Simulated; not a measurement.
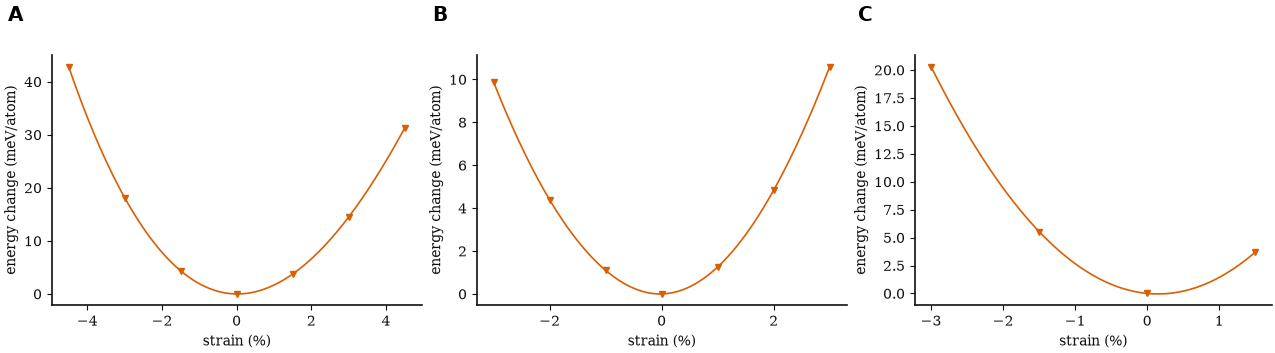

Each panel shows the energy change against strain for one of these solids: Na₂Te, Fm-3m (No. 225), 31.7 Å³/atom, strain kind isotropic; SrTl, Pm-3m (No. 221), 32.5 Å³/atom, strain kind biaxial ab; Zr₂Ga, I4/mcm (No. 140), 19.7 Å³/atom, strain kind biaxial ab.

Method: energy, stress and cell of a relaxed crystal along a series of strains, atoms and what the cell freedom names relaxed within the symmetry; plane waves with PAW datasets, Γ-centred k mesh; energies extrapolated to zero smearing. Level: PBEsol, no spin polarisation.

Question: Match the panels to the solids.

Answer: A is Na₂Te (energy change from 0.00 meV/atom to 42.85 meV/atom); B is SrTl (energy change from 0.00 meV/atom to 10.60 meV/atom); C is Zr₂Ga (energy change from 0.00 meV/atom to 20.31 meV/atom).

For Zr₂Ga, limits of the calculation: given cell holds a small stress on this mesh.

Cost: 18 timed runs behind this (inputs of 2 to 12 atoms) needed 6.7 s to 5.3 min of wall time each (median 30 s), on one thread of various Arm Neoverse and Intel Xeon processors. The hosts were shared, so the times are rough. The program was a development build.
